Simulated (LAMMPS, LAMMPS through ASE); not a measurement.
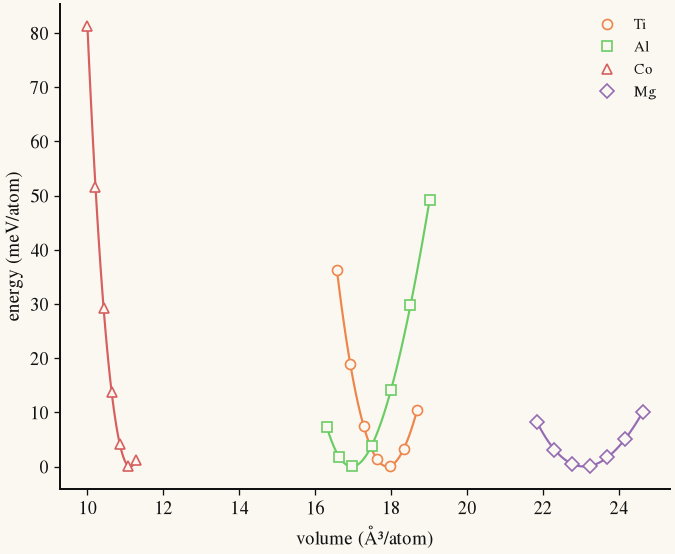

The plot gives the computed energy against volume, with one curve for each element, for Al, Co, Mg and Ti (all in space group P6_3/mmc (No. 194)).

Computed with LAMMPS 22 Jul 2025 update 4: interatomic potential or force field; energies at scaled volumes of the given cell, shape and fractions fixed unless a setting frees them, counted from the fit's minimum, third-order Birch-Murnaghan fit.

| setting | value |
| --- | --- |
| method | EAM |
| potentials | Zhou04_create_eam |

**Order the curves by fitted equilibrium volume, smallest first.**

Co 11.128, Al 16.971, Ti 17.905, Mg 23.093 Å³/atom.

**Order the curves by fitted bulk modulus, smallest first.**

Mg 35.3, Al 83.1, Ti 104.0, Co 191.2 GPa.

Keep in mind: the atomic fractions, and in a volume scan the shape, are frozen while scaling, which makes layered, chain and framework solids too stiff.

Timing: 4 timed runs behind this needed 0.09 to 0.63 s of wall time each, on one thread of various AMD EPYC, Arm Neoverse and Intel Xeon processors. The hosts were shared, so the times are rough.
